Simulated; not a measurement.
Consider SnSb.

The calculation's input:

```
crystal:
  lattice:
    - [0.0, 3.065, 3.065]
    - [3.065, 0.0, 3.065]
    - [3.065, 3.065, 0.0]
  atoms:
    - { symbol: Sn, position: [0.0, 0.0, 0.0] }
    - { symbol: Sb, position: [0.5, 0.5, 0.5] }
kpoints:
  mp_grid: { grid: [9, 9, 9] }
  band_path:
    path:
      - [0.0, 0.0, 0.0]
      - [0.5, 0.0, 0.5]
      - [0.625, 0.25, 0.625]
      - [0.375, 0.375, 0.75]
      - [0.0, 0.0, 0.0]
      - [0.5, 0.5, 0.5]
      - [0.5, 0.25, 0.75]
      - [0.5, 0.0, 0.5]
    npoints: 5
scf:
  occupations: { method: fermi_dirac, width: 0.03 }
hamiltonian:
  xc: lda
  pseudopotentials: { kind: paw }
output:
  forces: true
  stress: true
  eigenvalues: true
  efg: { contact_densities: true }
  write_density: true
  write_potential: true
  elf: true
  volumetric_format: npy
```

Run with:

```sh
dft run input.yaml --threads 1 --pin off --max-ram 2048MiB --backend cpu --events-out ev --progress --plain --runs-dir out
```

Below, planes, directions and counts refer to the conventional cell (a = 6.13 Å, b = 6.13 Å, c = 6.13 Å, α = 90.00°, β = 90.00°, γ = 90.00°).

Space group Fm-3m; computed pressure about −2 GPa in this cell; computed without spin polarisation.

Theory: DFT, LDA, PAW with the program's default frozen-core files, scalar-relativistic.

Predict the valence pseudo-density and electron localisation function between the atoms.

Sn–Sb (3.06 Å): ρ is about 0.25 e/Å³ halfway; the ELF is about 0.55 at the midpoint.

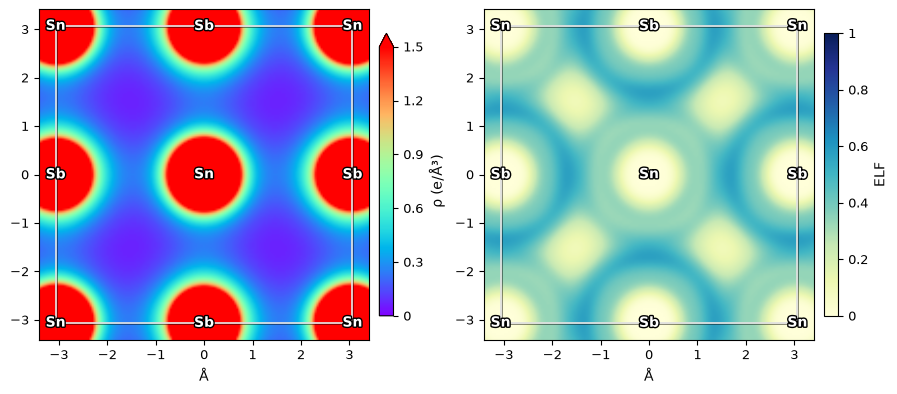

Computed valence pseudo-density and electron localisation function on the (001) plane of the conventional cell, in this order. 

The density is the valence pseudo-density of a PAW calculation; it isn't the true density close to the nuclei.

The run behind this (2 atoms in its input) took 5.1 s of wall time on one thread of Arm Neoverse V2, with a peak memory of 0.39 GiB. The host was shared, and the program was a development build.
